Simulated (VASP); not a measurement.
## A series of single points on ZrSiO$_{4}$

System: ZrSiO$_{4}$ (12 atoms in the cell).
Method: Kohn-Sham DFT of a periodic cell, PBE, VASP PAW PBE potentials, recommended, no spin polarisation (VASP 6.6.1).

The 7 runs differ only in the geometry, by an even scaling of the cell at fixed fractional positions. The structure derives from an entry of the Crystallography Open Database.

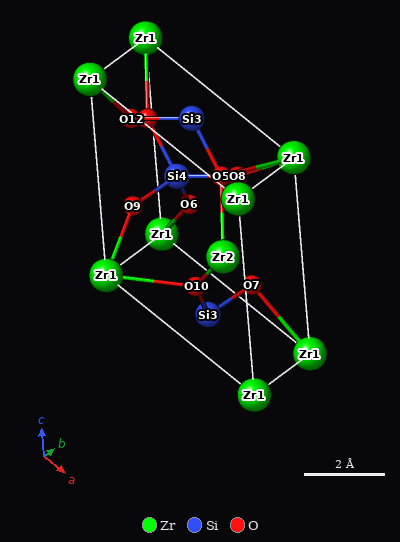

Figure 1. The structure of run 4 (ball-and-stick view of the cell of the calculation, seen slightly off an axis; atoms are numbered from 1 in the order of the input).

**INCAR of run 4**
```
PREC     = Accurate       # precision mode
ENCUT    = 520            # plane-wave cutoff, eV
EDIFF    = 1E-7           # SCF threshold, eV
ISMEAR   = -1             # smearing method
SIGMA    = 0.05           # smearing width, eV
LREAL    = False          # projectors in reciprocal space
LASPH    = True           # aspherical terms in the spheres
NELM     = 80             # most SCF steps
ALGO     = Normal         # electronic algorithm
ISIF     = 2              # what is computed and relaxed
LWAVE    = False          # write WAVECAR
LCHARG   = True           # write CHGCAR
GGA      = PE             # functional
LELF     = True           # ELF
LVHAR    = True         
NBANDS   = 52             # bands
```

**KPOINTS of run 4**
```
regular mesh
0
Gamma
  6 6 6
```

**POSCAR of run 4**
```
ZrSiO4
1.0
   -3.3035000000      3.3035000000      2.9910000000
    3.3035000000     -3.3035000000      2.9910000000
    3.3035000000      3.3035000000     -2.9910000000
Zr Si O
2 2 8
Direct
    0.0000000000      0.0000000000      0.0000000000
    0.7500000000      0.2500000000      0.5000000000
    0.5000000000      0.5000000000      0.0000000000
    0.2500000000      0.7500000000      0.5000000000
    0.6797000000      0.4958000000      0.8161000000
    0.2458000000      0.9297000000      0.3161000000
    0.6797000000      0.8636000000      0.1839000000
    0.6136000000      0.9297000000      0.6839000000
    0.0703000000      0.3864000000      0.3161000000
    0.5042000000      0.3203000000      0.1839000000
    0.0703000000      0.7542000000      0.6839000000
    0.1364000000      0.3203000000      0.8161000000
```

Command:
```bash
cat potpaw_PBE.64/Zr_sv/POTCAR potpaw_PBE.64/Si/POTCAR potpaw_PBE.64/O/POTCAR > POTCAR
mpirun -np 1 vasp_std > vasp.out
```

Lattice vectors (Å) and fractional positions of run 4:
```
  -3.303500    3.303500    2.991000
   3.303500   -3.303500    2.991000
   3.303500    3.303500   -2.991000
Zr  0.000000  0.000000  0.000000
Zr  0.750000  0.250000  0.500000
Si  0.500000  0.500000  0.000000
Si  0.250000  0.750000  0.500000
O   0.679700  0.495800  0.816100
O   0.245800  0.929700  0.316100
O   0.679700  0.863600  0.183900
O   0.613600  0.929700  0.683900
O   0.070300  0.386400  0.316100
O   0.504200  0.320300  0.183900
O   0.070300  0.754200  0.683900
O   0.136400  0.320300  0.816100
```

Run 3 has the same physical settings and fractional positions; its lattice vectors (Å) are:
```
  -3.281328    3.281328    2.970926
   3.281328   -3.281328    2.970926
   3.281328    3.281328   -2.970926
```

**Results, with one run withheld**

```tsv
run	volume per atom (Å³)	free energy per atom, from the lowest run given (meV)	pressure (GPa)	gap on the mesh (eV)
1	10.228	71.06	24.87	5.06
2	10.445	41.44	18.31	4.95
3	10.663	?	?	?
4	10.880	6.82	7.02	4.74
5	11.098	0.29	2.18	4.64
6	11.316	0.00	−2.19	4.54
7	11.533	5.38	−6.15	4.44
```

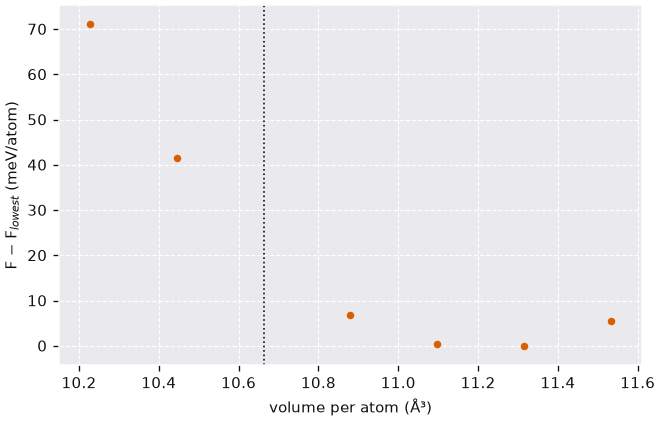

Figure 2. Free energy per atom of the runs given; the dotted line marks run 3.

What should run 3 give?

A cubic polynomial in V^(−2/3) (the Birch–Murnaghan form), fitted to the 6 runs given, misses them by at most 0.01 meV per atom. With x = V^(−2/3) − 0.20341 Å⁻², it reads F = 5.9255 + 3413.1 x + 4.4736e+05 x² + 3.3695e+05 x³ (meV per atom). At run 3 it gives 20.25 meV per atom, and the run itself gives 20.29. The slope of the fit gives a pressure −dF/dV of 12.64 GPa there, and the run prints 12.38 GPa. The two needn't agree exactly: the fit is approximate, and the printed stress carries an error of its own. The fit has its minimum at 11.216 Å³ per atom, where V d²F/dV² gives 224 GPa. Cell shape and fractional positions are held, so this is the stiffness under even scaling; the relaxed bulk modulus wasn't computed. The gap on the mesh goes, without turning, from 5.06 eV in run 1 to 4.44 eV in run 7; run 3 has 4.84 eV. These are gaps of this functional on this mesh, which can miss the band edges; they aren't the measured gap.

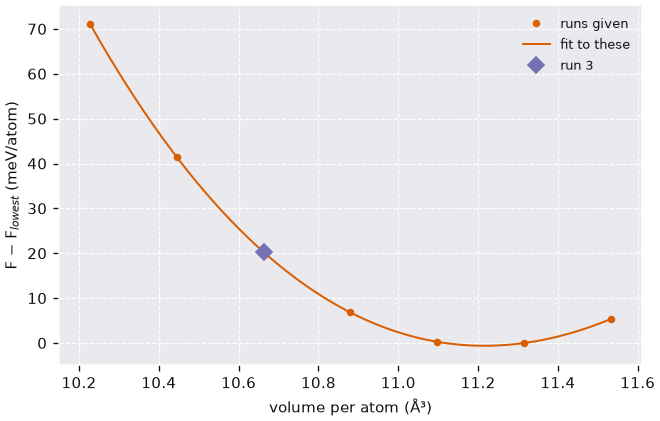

Figure 3. The fit and the withheld run.

**OSZICAR and lines of OUTCAR (run 3)**
```
N       E                     dE             d eps       ncg     rms          rms(c)
DAV:   1     0.646558844665E+03    0.64656E+03   -0.44978E+04  3120   0.153E+03
DAV:   2    -0.766116400019E+02   -0.72317E+03   -0.70004E+03  3908   0.395E+02
DAV:   3    -0.121073922288E+03   -0.44462E+02   -0.44241E+02  4292   0.973E+01
DAV:   4    -0.123182322324E+03   -0.21084E+01   -0.21066E+01  4768   0.166E+01
DAV:   5    -0.123250316274E+03   -0.67994E-01   -0.67990E-01  3988   0.240E+00    0.416E+01
DAV:   6    -0.104670884776E+03    0.18579E+02   -0.69632E+01  4004   0.457E+01    0.165E+01
DAV:   7    -0.104973723259E+03   -0.30284E+00   -0.54031E+00  4376   0.939E+00    0.101E+01
DAV:   8    -0.104980694779E+03   -0.69715E-02   -0.87375E-01  3980   0.461E+00    0.147E+00
DAV:   9    -0.104956329494E+03    0.24365E-01   -0.21769E-01  3704   0.200E+00    0.613E-01
DAV:  10    -0.104958659072E+03   -0.23296E-02   -0.28037E-02  3628   0.112E+00    0.338E-01
DAV:  11    -0.104957475562E+03    0.11835E-02   -0.45748E-03  3540   0.433E-01    0.127E-01
DAV:  12    -0.104957674649E+03   -0.19909E-03   -0.53387E-04  4472   0.138E-01    0.122E-01
DAV:  13    -0.104957629611E+03    0.45039E-04   -0.19842E-04  3656   0.982E-02    0.971E-03
DAV:  14    -0.104957633460E+03   -0.38493E-05   -0.28026E-05  4464   0.214E-02    0.112E-02
DAV:  15    -0.104957633854E+03   -0.39365E-06   -0.21560E-06  3672   0.864E-03    0.604E-03
DAV:  16    -0.104957633811E+03    0.42837E-07   -0.10833E-06  3904   0.470E-03    0.102E-03
DAV:  17    -0.104957633772E+03    0.39247E-07   -0.50920E-08  1904   0.109E-03
   1 F= -.10495763E+03 E0= -.10495763E+03  d E =-.134860E-10
[... from OUTCAR:]
  free energy    TOTEN  =      -104.95763377 eV
  energy without entropy =     -104.95763377  energy(sigma->0) =     -104.95763377
 E-fermi :   6.0944     XC(G=0): -11.1259     alpha+bet :-14.2311
  free  energy   TOTEN  =      -104.9576337717 eV
  energy  without entropy=     -104.9576337717  energy(sigma->0) =     -104.95763377
```

Wall time of the runs with 12 atoms in the input: PBE equation of state (6 runs), 4.5 to 7.2 min each; PBE single point, 5.1 min. They ran on one MPI rank of Intel Xeon Platinum 8375C (Ice Lake). This isn't a like-for-like benchmark. The hosts were shared with other jobs, which can slow a run.
